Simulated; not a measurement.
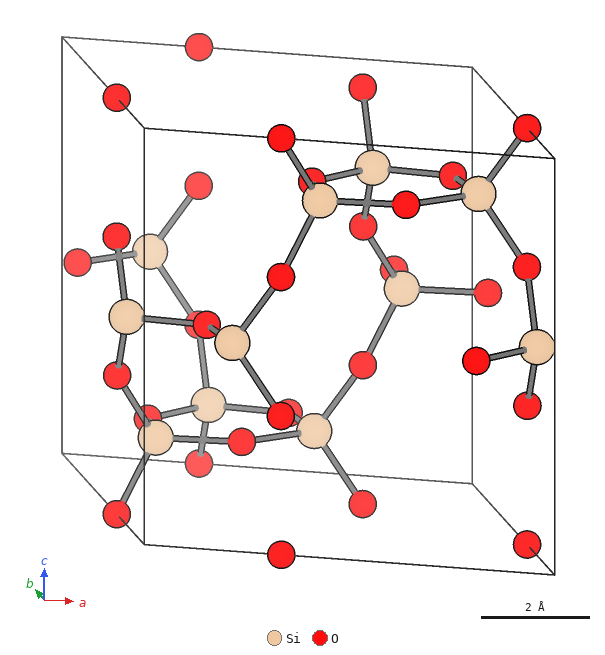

Drawn in the ball-and-stick manner and seen slightly off an axis. The frame is the conventional unit cell; atoms at its boundary are shown with their periodic copies. Cell: a = 8.04 Å, b = 8.04 Å, c = 7.90 Å, α = 90.00°, β = 90.00°, γ = 120.00°.

Starting structure: a structure listed in the Materials Project. Earlier steps of the study, as a rule a relaxation of our own, may have changed the cell and positions, so they can lie some per cent off the listed ones. It went into a calculation with the program.

Give a description of the structure.

The material is SiO$_{2}$. Symmetry: R32 (No. 155), rhombohedral (trigonal R) lattice. The cell comprises 9 formula units: 9 Si, 18 O. The neighbours of Si are four O in a tetrahedral arrangement at about 1.6 Å. The coordination shell of O holds two Si in a bent arrangement at about 1.6 Å. The bonds build a three-dimensional framework.

Method: DFT r2SCAN, scalar-relativistic, plane waves, PAW; an energy cutoff of 500 eV, k-points about 0.20 Å⁻¹ apart, Gaussian smearing of 0.02 eV, no spin polarisation.

Metal or not?

An insulator at this level, with a gap of 6.23 eV, direct.

What are the atomic charges by Bader's partition?

Si +3.35 e; O -1.68 e.

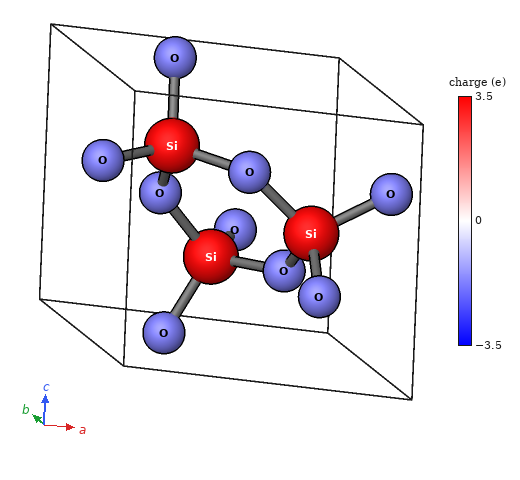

The atoms coloured by those charges. The run's cell of 9 atoms is drawn, so axes and origin can differ from the first picture.

Is this the optimised geometry for these settings?

No. The largest force is 0.43 eV/Å, on O. The pressure is -4.0 GPa, so the cell would contract.

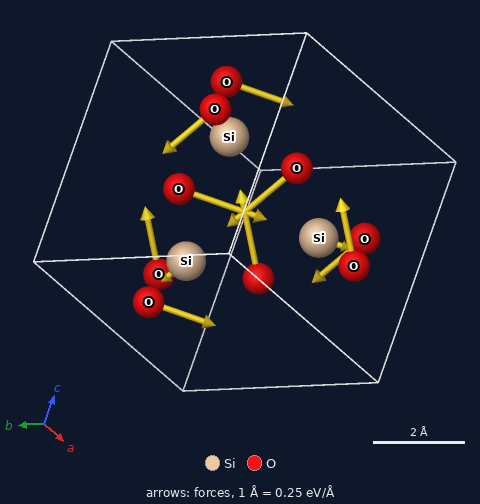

The forces as arrows. The run's cell of 9 atoms is drawn, so axes and origin can differ from the first picture.

Time and hardware: the r2SCAN single point behind this (9 atoms in its input) took 2 min on 2 threads of Arm Neoverse V2, with a peak memory of 0.87 GiB. Command: `dft run input.yaml --threads 2 --pin off --max-ram 5120MiB --backend cpu --events-out ev --progress --plain --runs-dir out`. The host was shared, so the time is rough. The program was a development build.
